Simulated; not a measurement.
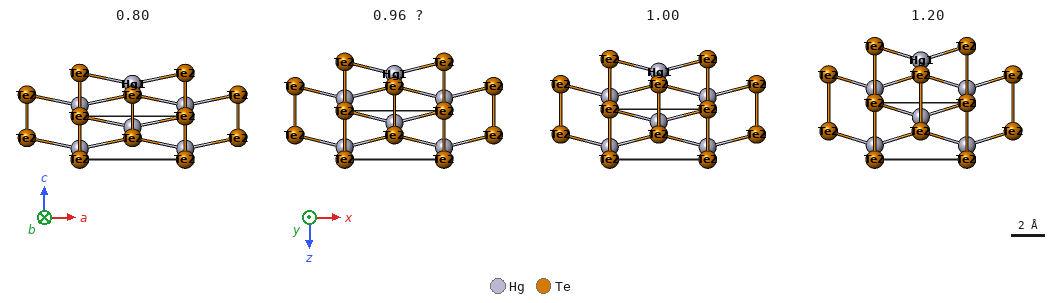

A scan of a crystal of HgTe (I-4m2): the ratio of the cell's length along z to its lengths across, counted as 1 for the reference, is changed at fixed volume (a c/a path), with the atoms kept at their fractional coordinates. x, y and z are the Cartesian axes of the input. A ball-and-stick model of the conventional cell (2 times the calculation's cell), repeated 1 × 1 × 2 with one cell outlined, seen along the b axis. Lengths and directions refer to the drawn axes.

Computed with an electronic-structure code, DFT LDA, scalar-relativistic, plane waves, PAW. Set-up: plane-wave cutoff 420 eV; k-point mesh 18 × 18 × 18; occupations gaussian; smearing width 0.15 eV; no spin polarisation. Energies (free energies at the smearing named) are counted from the cell as listed in its source, which wasn't relaxed.

| axial ratio over its reference value | ΔE (meV/atom) |
| --- | --- |
| 0.80 | 187.6 |
| 0.85 | 98.5 |
| 0.92 | 34.1 |
| 0.96 | ? |
| 1.00 | 0.0 |
| 1.05 | 0.3 |
| 1.10 | 1.1 |
| 1.20 | 13.0 |

> Estimate the missing energy from the other rows, and compare with the calculation.

A straight line between the two neighbours gives 17.1 meV/atom. A cubic through the four nearest rows (0.85, 0.92, 1.00, 1.05) gives, with Lagrange weights, (−0.0686)(98.5) + (0.5440)(34.1) + (0.6600)(0.0) + (−0.1354)(0.3) = 11.8 meV/atom. The calculation gives 8.5 meV/atom, so the cubic is 3.3 meV/atom too high and the straight line 8.6 meV/atom too high, as the curve bends upwards here.

The whole profile:

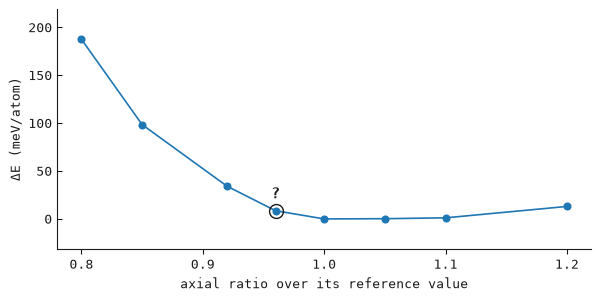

Run times: 8 of the runs behind this (LDA single point; inputs of 2 atoms) needed 81 s to 2.4 min of wall time each (median 99 s), on one thread of Intel Xeon at 2.5 GHz (Skylake/Cascade Lake). Launch command: `dft run input.yaml --threads 1 --pin off --max-ram 2560MiB --backend cpu --events-out ev --progress --plain --runs-dir out`. The hosts were shared with other jobs. The program was a development build.
